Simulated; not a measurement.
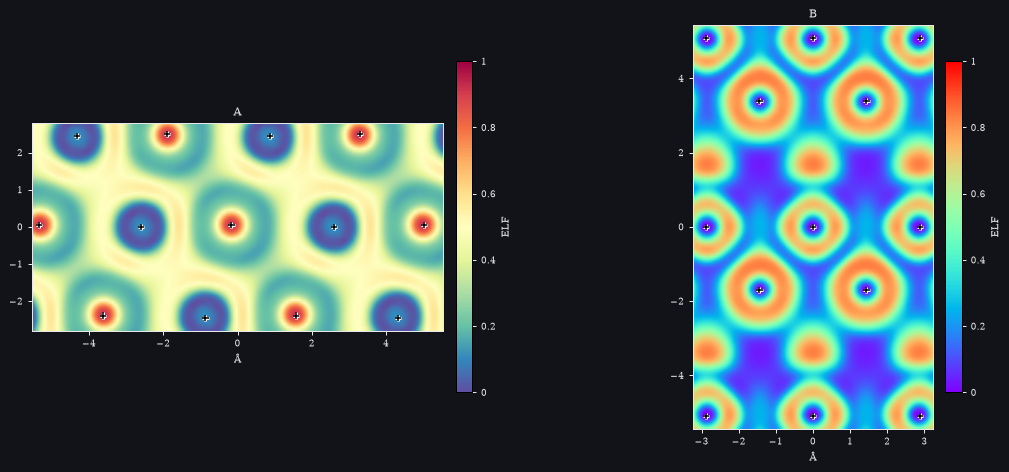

The electron localisation function of 2 systems, each on a plane through atoms (crosses mark nuclei in the plane).

All numbers below come from DFT r2SCAN, scalar-relativistic, plane waves, PAW.

System 1: AlCu, the (111) plane of the conventional cell. Space group Amm2; a structure from a database of computed crystals, not necessarily the ambient phase; changed on purpose from its base cell (atom 1 (Al) moved by (-0.200, +0.000) A along [1 1 0] and z); not relaxed (largest force 0.9 eV/Å); computed pressure about −3 GPa in this cell; computed without spin polarisation.

System 2: TaN, the (110) plane of the conventional cell. Space group P-6m2.

```yaml
crystal:
  lattice:
    - [2.93800, 0.00000, 0.00000]
    - [-1.46900, 2.54438, 0.00000]
    - [0.00000, 0.00000, 2.88300]
  atoms:
    - { symbol: Ta, position: [0.33333, 0.66667, 0.50000] }
    - { symbol: N, position: [0.00000, 0.00000, 0.00000] }
```

Q: Which map belongs to which system?

A: Panel A is system 1, AlCu: the plane holds Al and Cu. Al–Cu (2.44 Å): the ELF is about 0.45 at the midpoint. Panel B is system 2, TaN: the plane holds Ta and N. Ta–N (2.23 Å): the ELF peaks at about 0.80 in the valence shell of N, 0.7 Å from its nucleus, and is about 0.20 at the midpoint: no localised pair shows between them.

Of two timed runs behind this (r2SCAN single point; inputs of 2 atoms), the shorter took 29 s of wall time and the longer 80 s, on one thread of Arm Neoverse V1. Launch command: `dft run input.yaml --threads 1 --pin off --max-ram 2560MiB --backend cpu --events-out ev --progress --plain --runs-dir out`. The hosts were shared, and the program was a development build.
